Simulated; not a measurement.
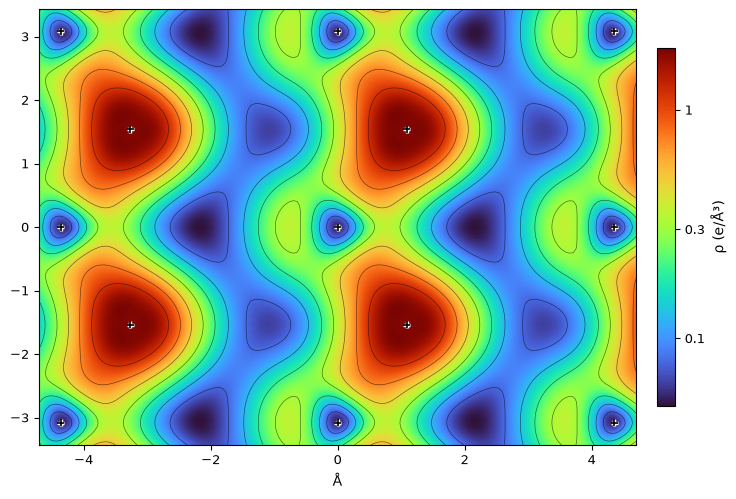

The valence pseudo-density on a plane through atoms (crosses mark nuclei in the plane).

Theory: DFT, PBE, plane waves, PAW.

Candidates:
A. ZrS₂, a = 3.49 Å, b = 3.49 Å, c = 5.98 Å, α = 90.00°, β = 90.00°, γ = 120.00°. Space group P-3m1; a cell that goes back to a database of computed crystals (as listed there, or changed since), not necessarily the ambient phase; started from the database structure prototype, which need not be the ambient phase; changed on purpose from its base cell (epitaxial xy strain -5.1%); computed pressure about 8 GPa in this cell.
B. SiC, a = 4.36 Å, b = 4.36 Å, c = 4.36 Å, α = 90.00°, β = 90.00°, γ = 90.00°. Space group F-43m; started from the zincblende prototype, which need not be the ambient phase; computed pressure about 4 GPa in this cell.

**Which candidate gave the map?**

Candidate B: SiC on the (110) plane of the conventional cell, which holds Si and C. Si–C (1.89 Å): ρ at the midpoint is about 0.89 e/Å³.

Wall times: PBE band structure (2 atoms), 1.1 s on 4 threads of Arm Neoverse N1; PBE single point (3 atoms), 1.8 s on 4 threads of Intel Xeon Platinum 8259CL (Skylake/Cascade Lake). Each time covers all that its run computed. The hosts were shared with other jobs. The program was a development build.
